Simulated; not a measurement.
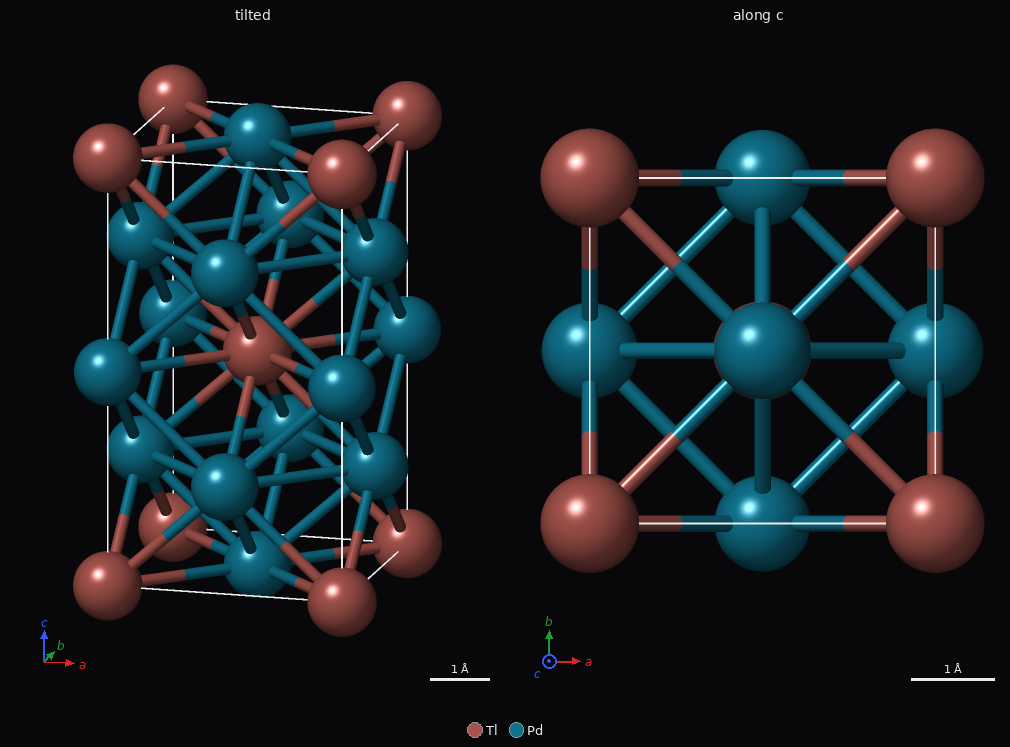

The crystal in a ball-and-stick representation, seen slightly off an axis and along the c axis. The wireframe shows the conventional unit cell. Cell: a = 4.17 Å, b = 4.17 Å, c = 7.59 Å, α = 90.00°, β = 90.00°, γ = 90.00°.

Its origin is a structure as deposited in the Crystallography Open Database. Earlier steps of the study, as a rule a relaxation of our own, may have changed the cell and positions, so they can lie some per cent off the listed ones. The program was used for an electronic-structure calculation on it.

Question: State composition, symmetry and coordination.

Answer: This is TlPd₃. Its lattice is body-centred tetragonal, its space group I4/mmm (No. 139). Content of the cell: 2 Tl, 6 Pd (Z = 2). The coordination shell of Tl holds twelve Pd in a cuboctahedral arrangement at about 2.8 to 3.0 Å. The Pd atoms are each bonded to eight Pd and four Tl in a cuboctahedral arrangement (about 2.8 to 3.0 Å to Pd, 2.8 to 3.0 Å to Tl). The bonds build a three-dimensional framework.

Computational set-up: unnamed code, DFT r2SCAN, scalar-relativistic, plane waves, PAW, E_cut = 500 eV, k-points about 0.15 Å⁻¹ apart, Gaussian smearing of 0.1 eV, no spin polarisation.

Question: Is the electronic structure metallic or gapped?

Answer: No gap: in this calculation bands cross the Fermi level.

Question: What are the atomic charges by Bader's partition?

Answer: Tl +0.44 e; Pd -0.15 e.

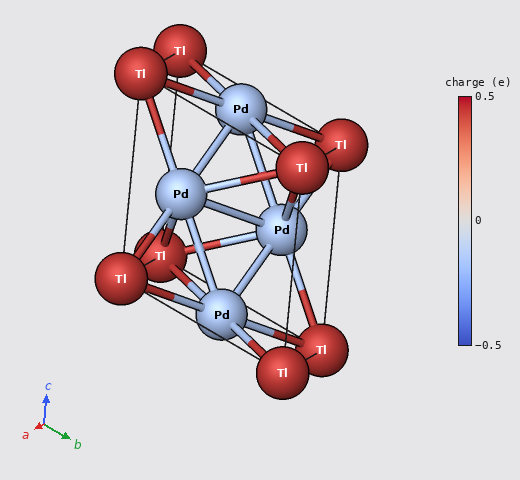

The atoms coloured by those charges. The run's cell of 4 atoms is drawn in a reduced setting, so axes and origin can differ from the first picture.

Question: Is the structure in equilibrium?

Answer: Yes. All forces vanish to within 0.01 eV/Å. The pressure is 0.0 GPa, close to zero.

Cost: the r2SCAN single point behind this (4 atoms in its input) took 4.7 min (wall time) on one thread of Arm Neoverse V2, with a peak memory of 1.7 GiB. Launch command: `dft run input.yaml --threads 1 --pin off --max-ram 2560MiB --backend cpu --events-out ev --progress --plain --runs-dir out`. The host was shared, so the time is rough. The program was a development build.
